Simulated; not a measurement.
A series of calculations on GeSe

### Relaxation

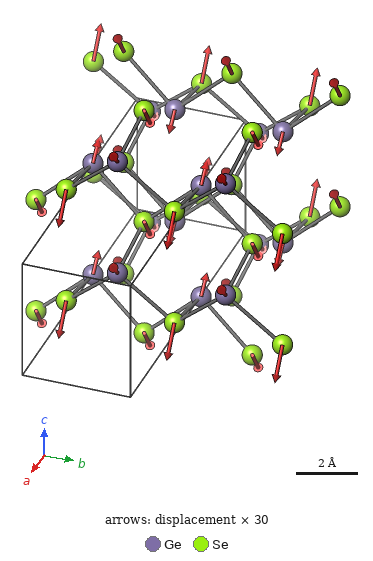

This is a relaxation of a crystal of GeSe (set up in Pnma). The starting structure is drawn; red arrows show the displacements (the part carried along by the change of the cell is left out), 30 times their true length.

The picture is a ball-and-stick view of the cell of the calculation, repeated 1 × 2 × 2 with one cell outlined, seen from a free direction.

Level of theory: DFT PBEsol, scalar-relativistic, plane waves, PAW. (plane-wave cutoff 420 eV; k-point mesh 4 × 8 × 6; occupations gaussian; smearing width 0.02 eV; no spin polarisation; cell and atoms relaxed; force threshold 0.005 eV/Å; at most 80 steps)

What did the optimiser do to the structure, and how much energy did it gain?

The largest moves relative to the cell, 0.044 Å, are those of Se atoms. Largest moves by element: Se 0.044 Å, Ge 0.028 Å. Cell: a 10.833 → 10.714 Å (−1.1 %), b 3.836 → 3.854 Å (+0.5 %), c 4.395 → 4.262 Å (−3.0 %). Volume −3.6 %. Near-neighbour distances that change, for instance: Ge–Se 2.576 → 2.586 Å. The space group stays Pnma (No. 62). The energy falls by 28.5 meV per cell of the calculation in 5 accepted moves (8 points after the start). Largest force component: 0.056 eV/Å at the start, 0.0033 eV/Å at the end. Pressure: −0.72 GPa at the start and 0.01 GPa at the end. The line search rejected the trial steps at points 1, 3 of the run, counted from 0. At 1 point the geometry stayed and the basis and grid were re-selected for the new cell (energy shift of 0.9 meV per cell of the calculation at most each time).

### Relaxation

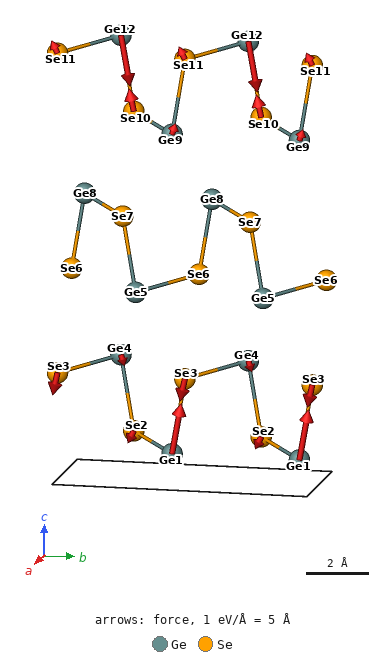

Starting geometry of a slab of composition GeSe (cut from the Pnma phase) with the computed forces as red arrows. Style: ball-and-stick. Shown: the 1 × 2 repeat of the cell, outlined in the plane, without the vacuum, slightly off an axis.

Case: (1 0 0) slab, atoms relaxed. The slab is the (1 0 0) face of GeSe.

Theory: DFT PBEsol, scalar-relativistic, plane waves, PAW. (plane-wave cutoff 420 eV; k-point mesh 9 × 8 × 1; occupations gaussian; smearing width 0.05 eV; no spin polarisation; dipole correction; atoms relaxed in a fixed cell; force threshold 0.02 eV/Å; at most 60 steps)

> Is this structure relaxed? If not, where do the atoms go?

It isn't relaxed: the largest force vector, on Ge atoms, is 0.35 eV/Å. The final displacements follow the starting forces only in part (cosine between the two patterns 0.62). The energy falls by 46.9 meV per cell of the calculation in 4 accepted moves (5 points after the start). Largest force component: 0.34 eV/Å at the start, 0.0085 eV/Å at the end. 1 step only repeated the SCF at the same geometry. The largest moves relative to the layer's centre, 0.11 Å, are those of Ge1 and Ge12. Ge12 goes at 21° to the normal (−c side). Largest moves by element: Ge 0.11 Å, Se 0.08 Å. The cell stays as it was. Among the contacts that change: Ge1–Se3 2.570 → 2.513 Å, Ge1–Se2 2.586 → 2.601 Å, Ge5–Se7 2.570 → 2.559 Å. Among the angles between lasting bonds that change: Ge1–Se3–Ge4 102.2° → 98.4°, Se2–Ge1–Se3 90.5° → 94.1°, Se2–Ge4–Se3 90.5° → 93.5°. Cost: 7.9 min on 1 thread of Intel(R) Xeon(R) 6975P-C (Granite Rapids), with other jobs on the host, peak memory 1.3 GiB.

### A change

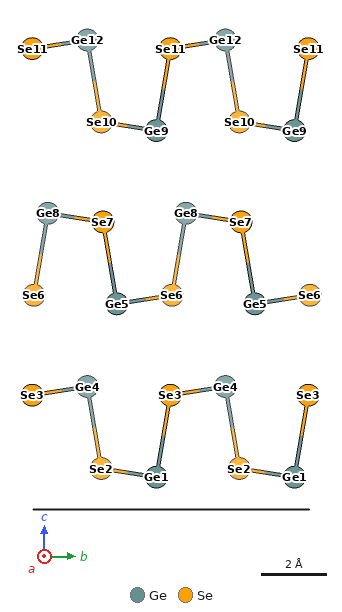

This is a (1 0 0) slab of GeSe as cut from the relaxed bulk. A ball-and-stick model of the 1 × 2 repeat of the cell, outlined in the plane, without the vacuum, seen along the a axis.

Computed with DFT PBEsol, scalar-relativistic, plane waves, PAW. Settings: plane-wave cutoff 420 eV; occupations gaussian; no spin polarisation. The k-mesh is chosen for each cell (4×10×8, 9×8×1). Smearing widths differ between the runs.

The variant: The atoms of the slab are relaxed at the bulk's in-plane cell.

The input:
```yaml
crystal:
  lattice:
    - [3.8543821038, 0.0, 0.0]
    - [0.0, 4.2673309534, 0.0]
    - [0.0, 0.0, 28.5120361549]
  atoms:
    - { symbol: Ge, position: [0.75, 0.8930670961, 0.2630468045] }
    - { symbol: Se, position: [0.25, 0.4938047795, 0.2724168839] }
    - { symbol: Se, position: [0.75, 0.9938047795, 0.3519000929] }
    - { symbol: Ge, position: [0.25, 0.3930670961, 0.3612701724] }
    - { symbol: Ge, position: [0.75, 0.6069329039, 0.4508883161] }
    - { symbol: Se, position: [0.25, 0.0061952205, 0.4602583955] }
    - { symbol: Se, position: [0.75, 0.5061952205, 0.5397416045] }
    - { symbol: Ge, position: [0.25, 0.1069329039, 0.5491116839] }
    - { symbol: Ge, position: [0.75, 0.8930670961, 0.6387298276] }
    - { symbol: Se, position: [0.25, 0.4938047795, 0.6480999071] }
    - { symbol: Se, position: [0.75, 0.9938047795, 0.7275831161] }
    - { symbol: Ge, position: [0.25, 0.3930670961, 0.7369531955] }
basis:
  ecutwfc: 420
kpoints:
  mp_grid: { grid: [9, 8, 1] }
hamiltonian:
  xc: pbesol
scf:
  occupations: { method: gaussian, width: 0.05 }
output:
  forces: true
  eigenvalues: true
  write_density: true
  write_potential: true
  elf: true
  volumetric_format: npy
relax:
  adjacent_minimum: "off"
  f_tol: 0.02
  max_steps: 60
efield:
  axis: 3
  dipole_correction: true
  ramp_width: 0.04
```

Run as
```bash
dft run input.yaml --threads 1 --pin off --max-ram 2560MiB --backend cpu --events-out ev --progress --plain --runs-dir out
```

Q: What is the effect?

A: The surface energy (mean of the two faces) falls from 0.19 to 0.17 J/m². The top spacing, between the Ge and Se planes, goes from 0.27 to 0.08 Å (−70.1 %), the bottom one (Ge to Se) from 0.27 to 0.08 Å (−70.1 %). The cell stays as it was. The largest moves relative to the layer's centre, 0.11 Å, are those of Ge1 and Ge12. Ge12 goes at 21° to the normal (−c side). By element the largest moves are Ge 0.11 Å, Se 0.08 Å. Among the bonded contacts that change: Ge–Se 2.570 → 2.513 to 2.559 Å, Ge–Se 2.586 → 2.587 to 2.601 Å.

The changed structure in the same view:

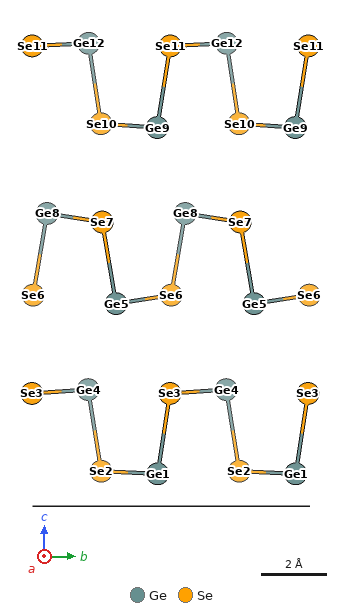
